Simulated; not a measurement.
## NaCuO₂: single-point calculation

The run: single-point calculation of NaCuO₂ (C2/m, 4 atoms in the cell). Method and program: DFT PBE, scalar-relativistic, plane waves, PAW, spin-polarised.

The structure derives from an entry of the Crystallography Open Database. It belongs to a series of runs on one base structure; here: the same without U. Figures and captions count atoms from 1; the log counts them from 0 in places.

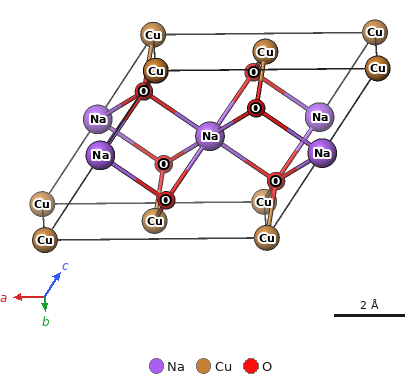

*The structure as given in the input (ball-and-stick view of the cell 2 times as large as that of the calculation, set on its symmetry axes, seen at an oblique angle). An atom can appear more than once, as a periodic image.*

Results in brief:

```tsv
quantity	value
outcome	converged
space group (tolerance 0.01 Å)	C2/m (12)
electrons treated	40
free energy	−9245.4327 eV
Fermi energy	7.115 eV
gap on the k-point mesh	0.54 eV
net moment of the cell	0.00 μB
integrated absolute moment	0.00 μB
pressure	2.55 GPa
largest force (length of the vector)	0.193 eV/Å
hardware	4 threads of Arm Neoverse V1, 24 GiB of memory available, shared host
wall time	3.9 s (CPU time 14 s)
peak memory	0.4 GiB
```

Notes:

The program warns: some starting moments were not kept. Semilocal DFT without U tends to delocalise the d electrons of such compounds and to underestimate the gap.

Input:
```yaml
crystal:
  lattice:
    - [3.1827812036, -1.3825152485, -0.0176876052]
    - [3.1827812036, 1.3825152485, -0.0176876052]
    - [-3.1564532841, 0.0, 5.2216282395]
  atoms:
    - { symbol: Na, position: [0.5, 0.5, 0.5] }
    - { symbol: Cu, position: [0.0, 0.0, 0.0], spin: 2.0 }
    - { symbol: O, position: [0.662401787, 0.662401787, 0.2295772226] }
    - { symbol: O, position: [0.337598213, 0.337598213, 0.7704227774] }
basis:
  ecutwfc: 420
  ecutrho_ratio: 4
kpoints:
  mp_grid: { grid: [6, 6, 4] }
hamiltonian:
  xc: pbe
scf:
  occupations: { method: gaussian, width: 0.05 }
output:
  forces: true
  stress: true
  eigenvalues: true
  populations: true
  write_density: true
  write_potential: true
  elf: true
  volumetric_format: npy
magnetization:
  spin_polarized: true
```

Launched with:
```bash
dft run input.yaml --threads 4 --pin off --max-ram 8192MiB --backend cpu --events-out ev --progress --plain --runs-dir out
```

Output:
```
Engine: dft, aarch64-unknown-linux-gnu
Pseudopotentials: kind: paw
Pseudopotential: Na, paw, valence charge 9, recommended cutoff 420 eV (normal), Na.paw
Pseudopotential: Cu, paw, valence charge 19, recommended cutoff 420 eV (normal), Cu.paw
Pseudopotential: O, paw, valence charge 6, recommended cutoff 420 eV (normal), O.paw
Functional definition: PBE
  parameter kappa = 0.804
  parameter beta = 0.06672455060314922
  exchange = pbe_x(kappa = kappa, mu = beta*pi^2/3)
  correlation = pbe_c(beta = beta)
Crystal: 4 atoms, lattice volume = 45.798 Å³
Basis set: ecut = 420 eV, 891 PW (Γ), exchange–correlation on 48×48×90 points (8 copies of the dense FFT grid, shifted against one another)
Bands: 26, of which v1, the nominal top of the filled ones, is band 20 counted from 1 (19 counted from 0)
Symmetry: 4 space group operations
Space group: C2/m (ITA 12), of the structure as read, at distance tolerance 3.6e-5 Å
Magnetic group: BNS 12.58 (UNI 65), of the structure as read, at distance tolerance 3.6e-5 Å
k-points: 47 of 144
Non-local potential: Na, projectors of the file, l = 0: 3, l = 1: 2, l = 2: 1
Non-local potential: Cu, projectors of the file, l = 0: 3, l = 1: 2, l = 2: 3, l = 3: 1
Non-local potential: O, projectors of the file, l = 0: 2, l = 1: 2, l = 2: 1
PAW form: soft (Blöchl's): semilocal exchange-correlation on the pseudo side does not see the compensation charge
PAW one-centre angular grid: Na, 110 points (default); XC on 64 Gauss nodes
PAW one-centre angular grid: Cu, 590 points (default); XC on 64 Gauss nodes
PAW one-centre angular grid: O, 110 points (default); XC on 64 Gauss nodes
Initial density: superposition of atomic densities (chi_scale 0.1, normalization cell, long waves kept (reshape's long-wave potential 0.04 eV rms))
Starting moments: Σ|m| = 2 μB on 1 of 4 sites
Initial wavefunctions: pseudopotential atomic-orbital guess
Functional: x = pbe(κ = 0.804, μ = 0.2195149727645171), c = pbe(β = 0.06672455060314922)
SCF iter   1: F=—  HF=-9245.637278 eV  |F-HF|=—  |Δ(HF+E_count)|=         —  Δρ=1.65e-1 (↑1.65e-1 ↓1.03e-1)  dr2=4.35e0  dr2_m=6.66e0  M=0.027 μB ∫|m|=0.465 μB  β_m=0.30  ethr=3.10e-3  ⟨swp⟩=5.5  Hψ=9778  notcnv=0
preconditioner: auto → Resta (q_TF=auto, 2.667 Å⁻¹)  ε∞=3.9  [insulator: Δε(μ)=0.092 eV  Ē_g=17.641 eV  σ=0.050 eV  W_gap=0.73  n_scr=18 (ndim 8)  ℏωp=30.1 eV  f_vac=0.000  D(μ)=0.71/eV (n_scr^D=2)  ε∞_Penn≈3.9]
spin=Collinear: Resta preconditioning applied to the charge; magnetization (m = ρ↑ − ρ↓) channel mixes plain (no charge-response kernel on spin).
SCF iter   2: F=—  HF=-9245.416333 eV  |F-HF|=—  |Δ(HF+E_count)|=   2.21e-1  Δρ=1.02e-1 (↑9.43e-2 ↓1.02e-1)  dr2=1.16e0  dr2_m=3.67e0  M=0.002 μB ∫|m|=0.368 μB  β_m=0.30  ethr=3.10e-3  ⟨swp⟩=2.1  Hψ=4526  notcnv=0  defer=144
SCF iter   3: F=—  HF=-9245.363911 eV  |F-HF|=—  |Δ(HF+E_count)|=   5.24e-2  Δρ=8.56e-2 (↑8.56e-2 ↓5.61e-2)  dr2=8.99e-1  dr2_m=1.97e0  M=0.000 μB ∫|m|=0.306 μB  β_m=0.30  ethr=2.89e-3  ⟨swp⟩=2.8  Hψ=4470  notcnv=0  defer=143
SCF iter   4: F=—  HF=-9245.314705 eV  |F-HF|=—  |Δ(HF+E_count)|=   4.92e-2  Δρ=5.22e-2 (↑5.22e-2 ↓4.95e-2)  dr2=5.12e-2  dr2_m=1.07e0  M=0.000 μB ∫|m|=0.248 μB  β_m=0.30  ethr=2.25e-3  ⟨swp⟩=2.4  Hψ=4117  notcnv=0  defer=144
SCF iter   5: F=—  HF=-9245.353721 eV  |F-HF|=—  |Δ(HF+E_count)|=   3.90e-2  Δρ=3.89e-2 (↑3.66e-2 ↓3.89e-2)  dr2=9.99e-3  dr2_m=5.96e-1  M=0.000 μB ∫|m|=0.198 μB  β_m=0.30  ethr=1.28e-4  ⟨swp⟩=2.1  Hψ=4526  notcnv=0  defer=147
SCF iter   6: F=—  HF=-9245.387915 eV  |F-HF|=—  |Δ(HF+E_count)|=   3.42e-2  Δρ=2.99e-2 (↑2.66e-2 ↓2.99e-2)  dr2=7.49e-3  dr2_m=3.33e-1  M=0.000 μB ∫|m|=0.159 μB  β_m=0.30  ethr=2.50e-5  ⟨swp⟩=2.0  Hψ=4283  notcnv=0  defer=147
SCF iter   7: F=—  HF=-9245.406936 eV  |F-HF|=—  |Δ(HF+E_count)|=   1.90e-2  Δρ=2.18e-2 (↑2.05e-2 ↓2.18e-2)  dr2=1.06e-3  dr2_m=1.88e-1  M=0.000 μB ∫|m|=0.128 μB  β_m=0.30  ethr=1.87e-5  ⟨swp⟩=2.2  Hψ=3569  notcnv=0  defer=146
SCF iter   8: F=—  HF=-9245.417113 eV  |F-HF|=—  |Δ(HF+E_count)|=   1.02e-2  Δρ=1.60e-2 (↑1.59e-2 ↓1.60e-2)  dr2=6.55e-5  dr2_m=1.07e-1  M=0.000 μB ∫|m|=0.103 μB  β_m=0.30  ethr=2.66e-6  ⟨swp⟩=2.0  Hψ=3879  notcnv=0  defer=146
Mixer restart at iter 8: flushing history
spin-set hold released at iteration 8 (site moments contracting): the magnetisation degrees of freedom join the quasi-Newton model from the next iteration; the mixer history was flushed
SCF iter   9: F=—  HF=-9245.423210 eV  |F-HF|=—  |Δ(HF+E_count)|=   6.10e-3  Δρ=1.22e-2 (↑1.22e-2 ↓1.20e-2)  dr2=2.88e-5  dr2_m=6.15e-2  M=0.000 μB ∫|m|=0.084 μB  β_m=0.65  ethr=1.64e-7  ⟨swp⟩=2.0  Hψ=4297  notcnv=0  defer=146
SCF iter  10: F=—  HF=-9245.432692 eV  |F-HF|=—  |Δ(HF+E_count)|=   9.48e-3  Δρ=1.65e-3 (↑6.59e-4 ↓1.65e-3)  dr2=1.24e-3  dr2_m=2.41e-4  M=0.000 μB ∫|m|=0.015 μB  β_m=0.65  ethr=7.19e-8  ⟨swp⟩=3.0  Hψ=5299  notcnv=0  defer=146
SCF iter  11: F=—  HF=-9245.432939 eV  |F-HF|=—  |Δ(HF+E_count)|=   2.47e-4  Δρ=1.69e-3 (↑1.69e-3 ↓9.93e-4)  dr2=2.07e-3  dr2_m=1.09e-4  M=0.000 μB ∫|m|=0.010 μB  β_m=0.53  ethr=7.19e-8  ⟨swp⟩=2.9  Hψ=5105  notcnv=0  defer=144
SCF iter  12: F=—  HF=-9245.432641 eV  |F-HF|=—  |Δ(HF+E_count)|=   2.98e-4  Δρ=3.81e-4 (↑2.94e-4 ↓3.81e-4)  dr2=5.95e-6  dr2_m=4.65e-5  M=0.000 μB ∫|m|=0.007 μB  β_m=0.76  ethr=7.19e-8  ⟨swp⟩=2.2  Hψ=4570  notcnv=0  defer=144
SCF iter  13: F=—  HF=-9245.432683 eV  |F-HF|=—  |Δ(HF+E_count)|=   4.22e-5  Δρ=5.37e-5 (↑3.60e-5 ↓5.37e-5)  dr2=1.71e-6  dr2_m=3.42e-7  M=0.000 μB ∫|m|=0.001 μB  β_m=0.88  ethr=1.49e-8  ⟨swp⟩=2.1  Hψ=4168  notcnv=0  defer=144
SCF iter  14: F=—  HF=-9245.432683 eV  |F-HF|=—  |Δ(HF+E_count)|=   1.29e-7  Δρ=1.35e-5 (↑1.35e-5 ↓7.09e-6)  dr2=1.09e-7  dr2_m=5.78e-9  M=0.000 μB ∫|m|=0.000 μB  β_m=0.72  ethr=4.28e-9  ⟨swp⟩=1.5  Hψ=2862  notcnv=0  defer=144
SCF iter  15: F=—  HF=-9245.432683 eV  |F-HF|=—  |Δ(HF+E_count)|=   4.95e-8  Δρ=5.54e-6 (↑4.21e-6 ↓5.54e-6)  dr2=2.06e-8  dr2_m=1.94e-9  M=0.000 μB ∫|m|=0.000 μB  β_m=0.84  ethr=2.50e-10  ⟨swp⟩=12.8  Hψ=16177  notcnv=0
SCF iter  16: F=—  HF=-9245.432683 eV  |F-HF|=—  |Δ(HF+E_count)|=   2.80e-9  Δρ=3.56e-6 (↑3.14e-6 ↓3.56e-6)  dr2=1.37e-8  dr2_m=2.98e-10  M=0.000 μB ∫|m|=0.000 μB  β_m=0.92  ethr=5.16e-11  ⟨swp⟩=6.0  Hψ=11030  notcnv=0
SCF iter  17: F=-9245.432683 eV  HF=-9245.432683 eV  |F-HF|=0.00e0  |Δ(HF+E_count)|=   1.57e-9  Δρ=2.74e-7 (↑2.74e-7 ↓1.91e-7)  dr2=3.19e-11  dr2_m=1.22e-11  M=0.000 μB ∫|m|=0.000 μB  ethr=3.43e-11  ⟨swp⟩=6.0  Hψ=11109  notcnv=0
SCF 1 converged in 17 iterations: F = -9245.432683 eV  dr2 = 3.19e-11
  greatest PAW one-centre occupation: 1.000 electrons in one spin orbital (limit 2), on the Cu atom at site 1 (counted from 0), in its partial waves of l = 0
```

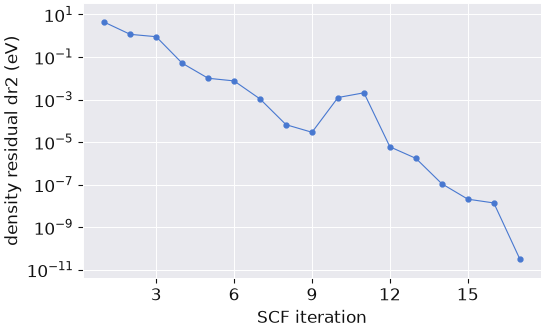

*Convergence of the self-consistent field: density residual dr2 against the SCF iteration.*

The residual comes down, with one marked jump up, by a factor of about 40, at step 10.

```
WARN: the starting moments were not kept: the SCF closed with an absolute magnetisation of 3.8e-6 μB, where they sum to 2 μB in size (1 site). That is at most 0.1 of that sum. Measured as dr2_m measures the in/out step, that magnetisation stands 6.7e-12 eV from none, at or under the dr2_threshold of 1.0e-7 eV: it is no larger than a step whose dr2_m would equal this threshold. The system may hold no moment; this SCF shows only that its start led to no more than that. To try another start: raise the starting moments (crystal.atoms[].spin, magnetization.per_species, magnetization.initial_magnetization, or on a non-collinear deck that types none of these the spinor_matrix: blocks that start its atoms; where the total moment is fixed, keep their sum and leave initial_magnetization as it is; typed ones take the place of any that the run laid by itself, positive ones on a crystal's lanthanoids without a Hubbard term where scf.initial_density.shell_occupations: [] is typed) or, if the notice of its spin-set hold's release reads "site moments contracting" or "site moments show no strong build", lengthen the hold (scf.mixing.spin_hold: { on: { confirm: 4 } }). Each may lead to a state that holds a moment. A second SCF, from the converged charge density, with the starting moments and any scf.initial_density.shell_occupations laid on it anew, would have followed, and was not run: the deck does not ask for one (magnetization.retry_lost_moments is false, the default). To let it run, set magnetization.retry_lost_moments: true and run the deck again, where that key's refused combinations let it; where memory then withholds it, that run's warning says so.
SCF converged after 17 iterations
Magnetization: 0.0000 μB (20.0000 up, 20.0000 down)
Absolute magnetization: 0.0000 μB (∫|ρ↑−ρ↓|, with the PAW one-centre terms)
Spin contamination: 0.0000 ħ² per cell (⟨S²⟩ above its minimum at these occupations)
Per-site moments (μB) at R_I (Å): [(1.615985274551251e-8, 0.9717653317554585), (-2.8478983951670073e-7, 0.7639841206640884), (-9.557817966694194e-8, 0.7639841206640884), (-9.557817966810893e-8, 0.7639841206640884)]
Free energy (F): -9245.432683 eV
Harris-Foulkes:  -9245.432683 eV  (|F-HF|=0.00e0)
Internal energy: -9245.432683 eV  (E = F + TS)
E sigma→0 (E₀):  -9245.432683 eV
Fermi energy:    7.115134 eV
--- Per-component energies (eV) ---
  E_band       = -725.986358
  E_kinetic    = 766.625375
  E_local      = -7244.010608  (includes V_loc(G=0)·N_el)
  E_nonlocal   = 590.725624
  E_hartree    = 3027.464687
  E_xc         = -276.400664
  E_vxc        = -354.268642  (∫ρ·V_xc dr)
  E_paw        = -2229.808847  (= ΣΔE_a)
  E_vpaw       = -539.991985  (= ΣTr[D̂ρ^β])
  E_aug_tail   = 0.005028  (compensation charges beyond the density's cutoff)
  E_ewald      = -3880.033278
  E_smearing   = -0.000000  (= −TS)
  E_closure    = -0.000000  (closes the sum)
  Σ components = -9245.432683   (vs F -9245.432683, Δ=0.00e0)
--- Forces (eV/Å), atoms counted from 1 ---
  atom   1  Na     0.00000000     0.00000000     0.00000000
  atom   2  Cu     0.00000000     0.00000000     0.00000000
  atom   3  O     -0.04566598     0.00000000    -0.18743792
  atom   4  O      0.04566598     0.00000000     0.18743792
  max |Σ_I F_I| component: 6.94e-18 eV/Å
--- Stress (GPa, compression-positive) ---
        3.673371       0.000000      -0.476506
        0.000000       1.757414      -0.000000
       -0.476506      -0.000000       2.204997
  P = ⅓ Tr σ = 2.5453 GPa (25.453 kbar)
--- Band table (eV; the first three rows and the last of 94) ---
  k-point 0 ↑: bands = ["-106.0640", "-63.7608", "-63.7416", "-62.6812", "-42.7461", "-14.7275", "-14.6096", "-14.5815", "-11.3090", "-9.9128", "0.8644", "1.6142", "3.3938", "4.2411", "4.5708", "4.9610", "5.1796", "5.4047", "5.8291", "6.7585", "8.5937", "10.9081", "14.9732", "16.9945", "20.8998", "21.4161"]
  k-point 1 ↑: bands = ["-106.0640", "-63.7608", "-63.7416", "-62.6812", "-42.7461", "-14.7360", "-14.6096", "-14.5815", "-11.2002", "-10.0437", "1.1270", "1.6251", "3.4119", "4.2497", "4.5709", "4.8052", "5.1772", "5.3561", "5.4204", "6.8093", "8.6460", "11.4990", "14.2118", "17.7577", "20.4344", "21.8671"]
  k-point 2 ↑: bands = ["-106.0640", "-63.7608", "-63.7416", "-62.6813", "-42.7461", "-14.7444", "-14.6097", "-14.5815", "-11.0615", "-10.2040", "1.4422", "1.6361", "3.4423", "4.3137", "4.3899", "4.5710", "5.1786", "5.1981", "5.3084", "6.8461", "8.6970", "12.3561", "13.3156", "18.3140", "20.9647", "21.0752"]
  k-point 46 ↓: bands = ["-106.0639", "-63.7609", "-63.7415", "-62.6824", "-42.7418", "-14.7801", "-14.6517", "-14.5892", "-10.9412", "-9.9160", "1.1382", "1.5933", "2.8638", "2.9000", "4.5142", "4.6759", "5.2606", "5.6260", "5.6768", "6.4361", "8.5726", "13.6875", "15.1655", "16.1990", "19.4342", "19.8780"]
--- Löwdin populations: 4 sites ---
  site symbol       q [e]    m [muB]
     0     Na      8.2641     0.0000
     1     Cu     17.7620    -0.0000
     2      O      6.8905    -0.0000
     3      O      6.8905    -0.0000
  spilling = 0.004821 (of n_electrons = 40.000000)
```

File populations.tsv:
```
# site	symbol	l	j	q_up	q_dn
# orbitals = lowdin
# n_electrons = 40.000000
# spilling = 0.004821
0	Na	0_2S	-	0.990174	0.990174
0	Na	0_3S	-	0.144261	0.144261
0	Na	1_2P	-	2.997627	2.997627
1	Cu	0_3S	-	0.997540	0.997540
1	Cu	0_4S	-	0.283251	0.283251
1	Cu	1_3P	-	2.999039	2.999039
1	Cu	2_3D	-	4.601177	4.601178
2	O	0_2S	-	0.921010	0.921010
2	O	1_2P	-	2.524249	2.524249
3	O	0_2S	-	0.921010	0.921010
3	O	1_2P	-	2.524249	2.524249
```

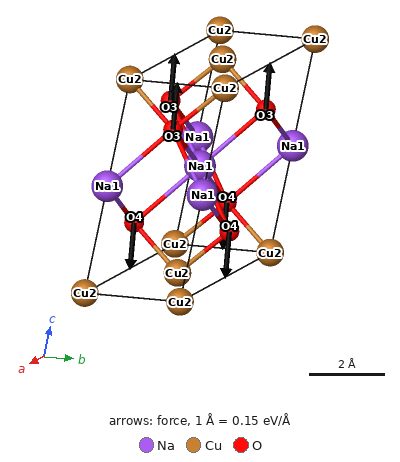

*Forces on the atoms as black arrows (ball-and-stick view of the cell 2 times as large as that of the calculation, set on its symmetry axes, seen slightly off an axis; atoms are numbered from 1 in the order of the input).*

The largest act on O3, O4 (0.19 eV/Å). The geometry is not a stationary point of this energy.

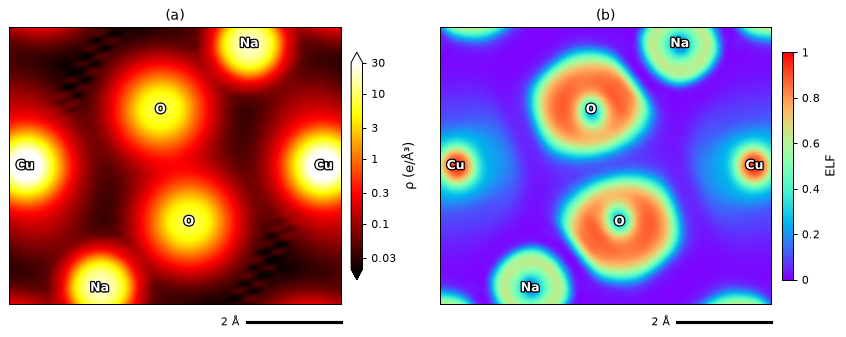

*(a) valence charge density (pseudo); (b) ELF on the (010) plane of the conventional cell.*

Na–O (2.36 Å): ρ is about 0.17 e/Å³ halfway; the ELF is about 0.15 at the midpoint (a contact without a shared pair). Away from the nuclei the density in this plane falls to 0.008 e/Å³ at its lowest. The strong features right at Na and Cu lie inside the PAW spheres (semicore, d or f shells) and say nothing about bonding. The fields are those of the smooth PAW valence density.

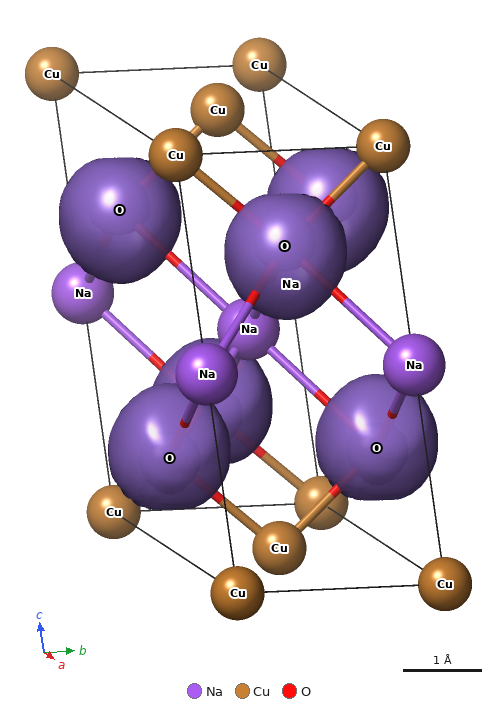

*Isosurface of the ELF at 0.7 (purple), seen slightly off an axis. Core shells and regions of very low density are left out. Sticks mark near contacts. The outline is the cell set on symmetry axes.*

Values along the shortest contacts: Cu–O (1.85 Å): the ELF is about 0.30 at the midpoint.

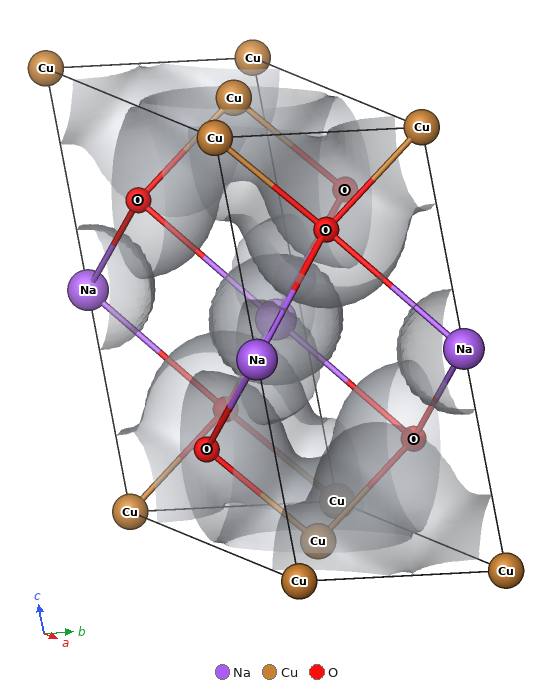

*Isosurface of the valence electron density at 0.3 e/Å³ (grey), seen slightly off an axis. Sticks mark near contacts. The outline is the cell set on symmetry axes.*

At this value the density is joined into chains; it holds about 90 % of the electrons treated as valence (semicore included). It is pinched off along the Na–O (2.36 Å) contacts. On the grid the lowest density along these lines, outside the cores, is 0.84 e/Å³ (Cu–O, 1.85 Å) and 0.13 e/Å³ (Na–O, 2.36 Å).
